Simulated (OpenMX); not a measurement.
# A series of single points on Al

System: Al (Fm-3m, 1 atom in the cell).
Method: Kohn-Sham DFT of a periodic cell, PBE, OpenMX 2013 PBE set, no spin polarisation (OpenMX 3.8.5).

The 7 runs differ only in the geometry, by an even scaling of the cell at fixed fractional positions. The structure derives from an entry of the Crystallography Open Database.

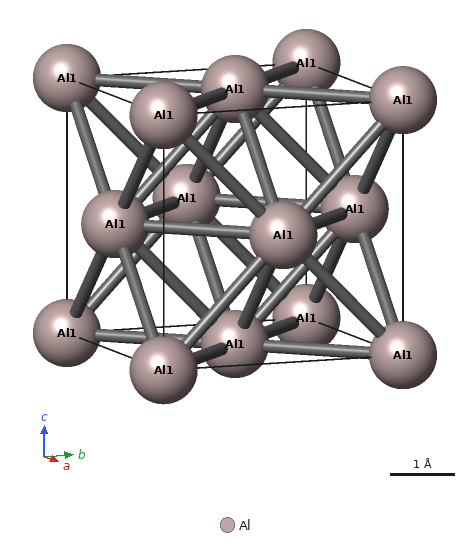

Figure 1. The structure of run 4 (ball-and-stick view of the cell 4 times as large as that of the calculation, set on its symmetry axes, seen slightly off an axis; atoms are numbered from 1 in the order of the input).

**Input of run 4**
```
System.CurrrentDirectory             ./
System.Name                          Al
DATA.PATH                            ./DFT_DATA13
level.of.stdout                      1
level.of.fileout                     1
Species.Number                       1
<Definition.of.Atomic.Species
  Al  Al7.0-s2p2d1           Al_PBE13
Definition.of.Atomic.Species>

Atoms.Number                         1
Atoms.SpeciesAndCoordinates.Unit     FRAC
<Atoms.SpeciesAndCoordinates
    1  Al    0.0000000000    0.0000000000    0.0000000000   1.500  1.500
Atoms.SpeciesAndCoordinates>

Atoms.UnitVectors.Unit               Ang
<Atoms.UnitVectors
     0.0000000000    2.0248050000    2.0248050000
     2.0248050000    0.0000000000    2.0248050000
     2.0248050000    2.0248050000    0.0000000000
Atoms.UnitVectors>

scf.XcType                           GGA-PBE
scf.SpinPolarization                 off
scf.ElectronicTemperature            580.226
scf.energycutoff                     260.0
scf.maxIter                          100
scf.EigenvalueSolver                 band
scf.Kgrid                            11 11 11
scf.Mixing.Type                      rmm-diisk
scf.Init.Mixing.Weight               0.05
scf.Min.Mixing.Weight                0.001
scf.Max.Mixing.Weight                0.3
scf.Mixing.History                   25
scf.Mixing.StartPulay                8
scf.criterion                        1.0e-8
scf.stress.tensor                    on
MD.Type                              nomd
```

Command:
```bash
openmx Al.dat -nt 1 > Al.std
```

Lattice vectors (Å) and fractional positions of run 4:
```
   0.000000    2.024805    2.024805
   2.024805    0.000000    2.024805
   2.024805    2.024805    0.000000
Al  0.000000  0.000000  0.000000
```

Run 2 has the same physical settings and fractional positions; its lattice vectors (Å) are:
```
   0.000000    1.997439    1.997439
   1.997439    0.000000    1.997439
   1.997439    1.997439    0.000000
```

**Results, with one run withheld**

```tsv
run	volume per atom (Å³)	free energy per atom, from the lowest run given (meV)
1	15.607	6.31
2	15.939	?
3	16.271	0.00
4	16.603	2.19
5	16.935	7.36
6	17.267	15.23
7	17.599	25.49
```

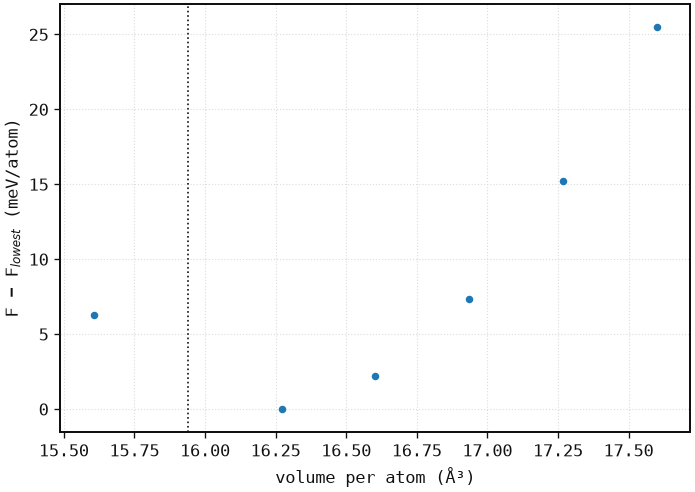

Figure 2. Free energy per atom of the runs given; the dotted line marks run 2.

Estimate the energy of run 2 from the others.

A cubic polynomial in V^(−2/3) (the Birch–Murnaghan form), fitted to the 6 runs given, misses them by at most 0.01 meV per atom. With x = V^(−2/3) − 0.15311 Å⁻², it reads F = 3.2779 − 2230.6 x + 3.7282e+05 x² + 9.8117e+05 x³ (meV per atom). At run 2 it gives 1.24 meV per atom, and the run itself gives 1.25. The fit has its minimum at 16.219 Å³ per atom, where V d²F/dV² gives 81.6 GPa: the bulk modulus at this level, since symmetry fixes the shape and the positions.

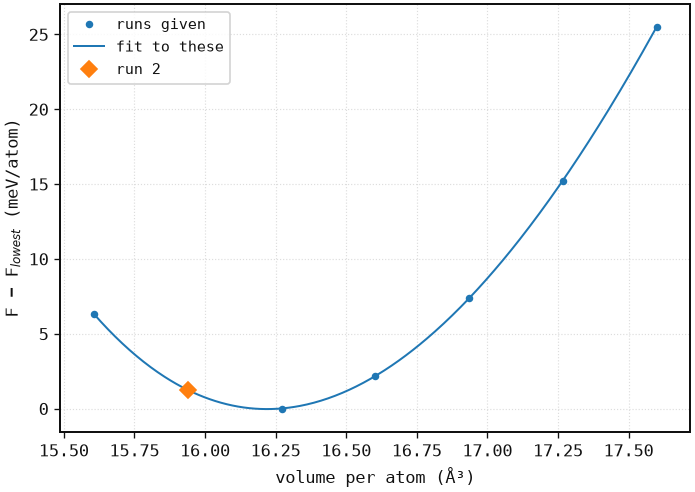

Figure 3. The fit and the withheld run.

**Some lines of the output (run 2)**
```
[...]
  Cell_Volume =    107.559147104845 (Bohr^3)
        Total energy (Hartree) at MD = 1
   kloop=0
   kloop=1
   kloop=665
```

Notes: With a small basis of atomic orbitals these values can differ much from converged plane-wave results.

Time and hardware: 7 timed runs behind this (PBE single point) needed 15 to 18 s of wall time each (median 16 s), on one thread of Arm Neoverse V1. The hosts were shared with other jobs, which can slow a run.
